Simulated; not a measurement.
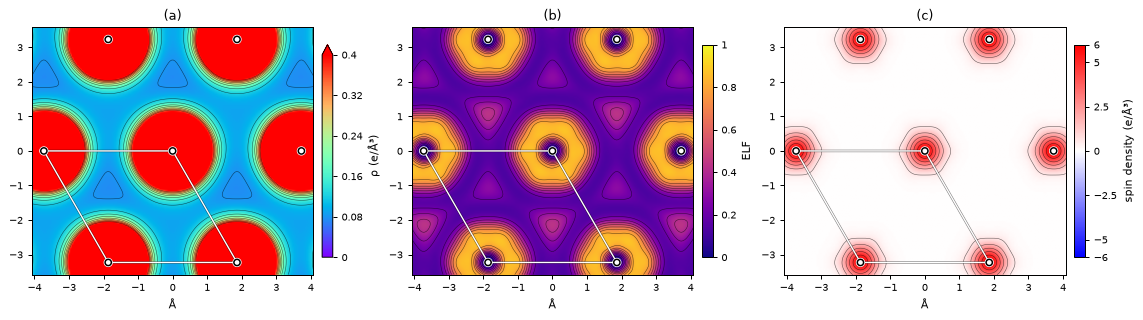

Figure. Nd. (a) valence charge density (pseudo); (b) ELF; (c) spin density (up minus down) on the (001) plane of the conventional cell. Circles mark the nuclei in the plane (Nd).

Space group P6₃/mmc; computed pressure about −6 GPa in this cell; the SCF solution may not be the lowest one; no Hubbard U on the f states and no spin–orbit coupling; the program warned that an open shell was started evenly filled; spin-polarised.

All numbers below come from Kohn-Sham DFT of a periodic cell, LDA, built-in PAW.

Input

```
crystal:
  lattice:
    - [3.7287240916, 0.0, 0.0]
    - [-1.8643620458, 3.229169787, 0.0]
    - [0.0, 0.0, 6.0177548779]
  atoms:
    - { symbol: Nd, position: [0.6666666667, 0.3333333333, 0.75], spin: 3.0 }
    - { symbol: Nd, position: [0.3333333333, 0.6666666667, 0.25], spin: 3.0 }
hamiltonian:
  xc: lda
  pseudopotentials: { kind: paw }
magnetization:
  spin_polarized: true
kpoints:
  mp_grid: { grid: [8, 8, 5] }
scf:
  occupations: { method: fermi_dirac, width: 0.05 }
output:
  forces: true
  stress: true
  eigenvalues: true
  write_density: true
  write_potential: true
  elf: true
  volumetric_format: npy
```

Launched as:

```sh
dft run input.yaml --threads 2 --pin off --max-ram 5632MiB --backend cpu --events-out ev --progress --plain --runs-dir out
```

Below, planes, directions and counts refer to the conventional cell (a = 3.73 Å, b = 3.73 Å, c = 6.02 Å, α = 90.00°, β = 90.00°, γ = 120.00°).

Q: What does the map show?

A: The plane passes through Nd nuclei.
Nd–Nd (3.73 Å): the density is about 0.09 e/Å³ at the midpoint; the ELF is about 0.15 at the midpoint (no shared electron pair shows on this line).
Between the atoms the lowest density in this plane is 0.07 e/Å³.
The features right at Nd lie inside the PAW spheres, where the map follows smoothed inner orbitals and isn't to be read closely.
The largest spin moments sit on Nd: +3.8 μB (×2) in one cell of 2 atoms: parallel main moments (a ferromagnetic arrangement) in this solution. The cell of the calculation (2 atoms) carries 8.2 μB of net spin moment.

Run time: the LDA single point behind this (2 atoms in its input) needed 14 s of wall time on 2 threads of Intel Xeon 6975P-C (Granite Rapids), with a peak memory of 0.4 GiB. The host was shared, so the time is rough. The program was a development build.
